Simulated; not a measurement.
Consider TiO$_{2}$.

```
CELL_PARAMETERS angstrom
8.35733 0.00000 0.00000
0.00000 8.35733 0.00000
0.00000 0.00000 8.35733
ATOMIC_POSITIONS crystal
Ti 0.37500 0.37500 0.12500
Ti 0.87500 0.87500 0.12500
Ti 0.87500 0.37500 0.62500
Ti 0.37500 0.87500 0.62500
Ti 0.12500 0.37500 0.37500
Ti 0.62500 0.87500 0.37500
Ti 0.62500 0.37500 0.87500
Ti 0.12500 0.87500 0.87500
Ti 0.37500 0.12500 0.37500
Ti 0.87500 0.62500 0.37500
Ti 0.87500 0.12500 0.87500
Ti 0.37500 0.62500 0.87500
Ti 0.12500 0.12500 0.12500
Ti 0.62500 0.62500 0.12500
Ti 0.62500 0.12500 0.62500
Ti 0.12500 0.62500 0.62500
O 0.89078 0.39078 0.39078
O 0.39078 0.89078 0.39078
O 0.39078 0.39078 0.89078
O 0.89078 0.89078 0.89078
O 0.60922 0.39078 0.10922
O 0.10922 0.89078 0.10922
O 0.10922 0.39078 0.60922
O 0.60922 0.89078 0.60922
O 0.60922 0.10922 0.39078
O 0.10922 0.60922 0.39078
O 0.10922 0.10922 0.89078
O 0.60922 0.60922 0.89078
O 0.89078 0.10922 0.10922
O 0.39078 0.60922 0.10922
O 0.39078 0.10922 0.60922
O 0.89078 0.60922 0.60922
O 0.14078 0.14078 0.35922
O 0.64078 0.64078 0.35922
O 0.64078 0.14078 0.85922
O 0.14078 0.64078 0.85922
O 0.35922 0.14078 0.14078
O 0.85922 0.64078 0.14078
O 0.85922 0.14078 0.64078
O 0.35922 0.64078 0.64078
O 0.14078 0.35922 0.14078
O 0.64078 0.85922 0.14078
O 0.64078 0.35922 0.64078
O 0.14078 0.85922 0.64078
O 0.35922 0.35922 0.35922
O 0.85922 0.85922 0.35922
O 0.85922 0.35922 0.85922
O 0.35922 0.85922 0.85922
```

Space group Fd-3m; a cell that goes back to a database of computed crystals (as listed there, or changed since), not necessarily the ambient phase; computed without spin polarisation.

All numbers below come from an electronic-structure code, DFT r2SCAN, scalar-relativistic, plane waves, PAW.

**What can the converged valence pseudo-density and electron localisation function tell about the bonding?**

Ti–O (1.97 Å): ρ at the midpoint is about 0.7 e/Å³; the ELF peaks at about 0.80 in the valence shell of O, 0.6 Å from its nucleus, and is about 0.20 at the midpoint (no shared electron pair shows on this line).

**Does the calculation give a band gap?**

It is gapped, with a Kohn–Sham gap of 2.2 eV on the k-point mesh (the band edges may lie off the mesh, which would make the gap smaller).

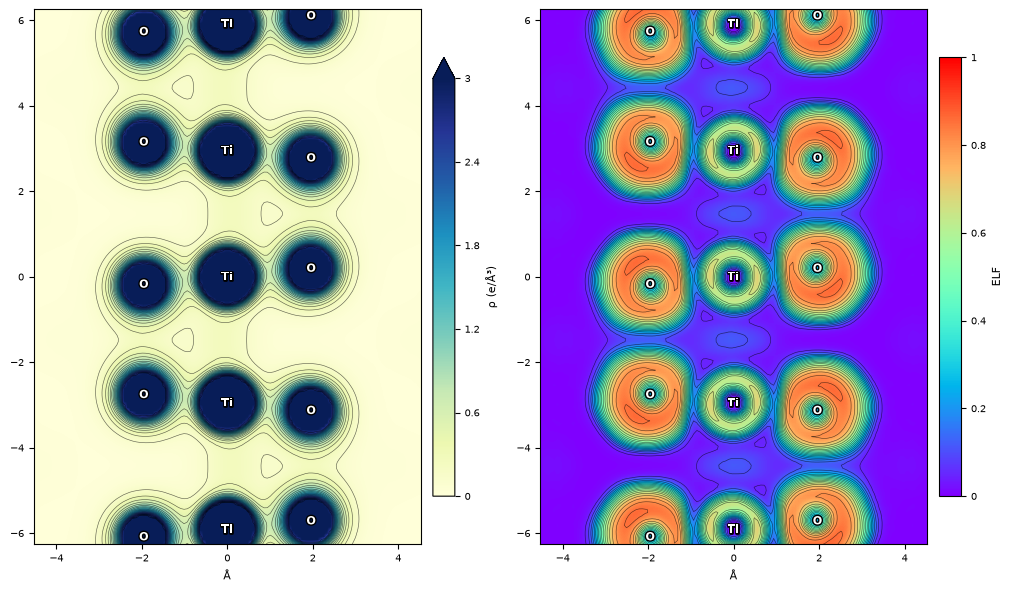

Computed valence pseudo-density and electron localisation function on the (101) plane of the conventional cell, in this order. 

Core electrons are frozen (PAW), and the valence fields are smoothed inside the atomic spheres.

The r2SCAN single point behind this (12 atoms in its input) needed 11 s of wall time on 2 threads of AMD EPYC 7R43 (Zen 3), with a peak memory of 0.93 GiB. The command was `dft run input.yaml --threads 2 --pin off --max-ram 5120MiB --backend cpu --events-out ev --progress --plain --runs-dir out`. The host was shared, and the program was a development build.
